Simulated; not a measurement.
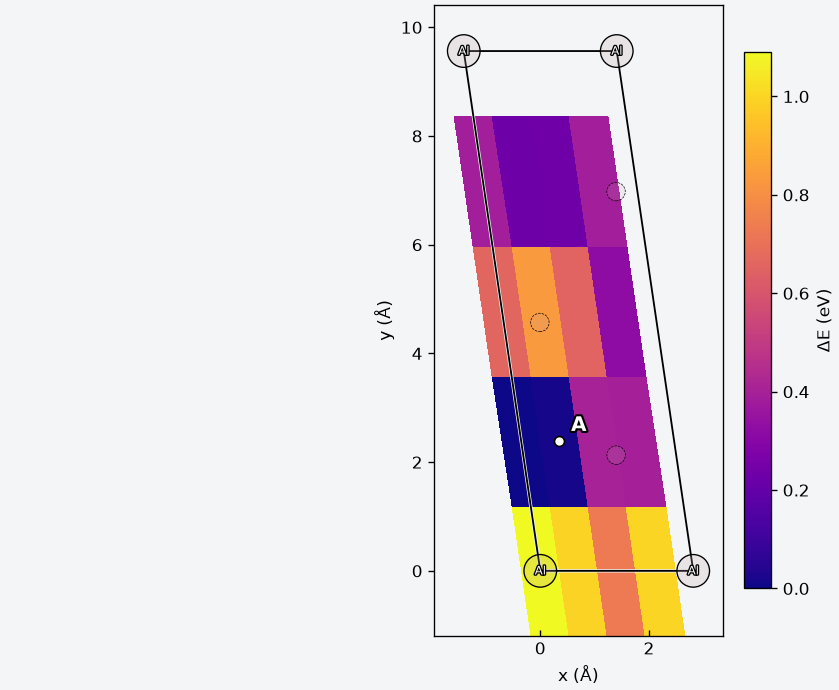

Si on an Al(101) slab cut from the P6_3/mmc phase, its upper half relaxed before the scan (9 atoms of substrate and one adsorbate in a 1 × 1 cell). Si is moved over the surface cell; relaxed at each place: the height of the adsorbate's atoms; substrate rigid; the origin of the map has the adsorbate above Al9. Places are given modulo a cell vector. The map is drawn in real space over the plane of the surface. The grid has 4 × 4 points. Energies are in eV, from the lowest grid point. The relaxed height changes by up to 1.5 Å between neighbouring points. With one adsorbate in each 1 × 1 cell, its nearest image is 2.8 Å away, so neighbouring adsorbates interact. These are results of DFT LDA, scalar-relativistic, plane waves, PAW, not measurements. Settings: cutoff 420 eV, k-mesh 10×3×1, gaussian smearing 0.1 eV, no spin polarisation.

In the figure: one coloured cell a grid point, labelled circles for the atoms of the top layer and small ones for the second layer, the outline of one cell of the plane, the point A.

**Is A at rest? If not, where is it pushed?**

A, at (1/4, 1/4) of the cell vectors, is not a stationary point. The computed force is 0.61 eV/Å in the plane, pointing up and left in the picture (components −0.56 and 0.26 eV/Å).

PAW datasets: the set soft_1.

Run time: the run behind this (10 atoms in its input) took 24 min of wall time on one thread of Arm Neoverse V1. The command was `dft run input.yaml --threads 1 --pin off --max-ram 3072MiB --backend cpu --events-out ev --progress --plain --runs-dir out`. The host was shared, so the time is rough. The program was a development build.
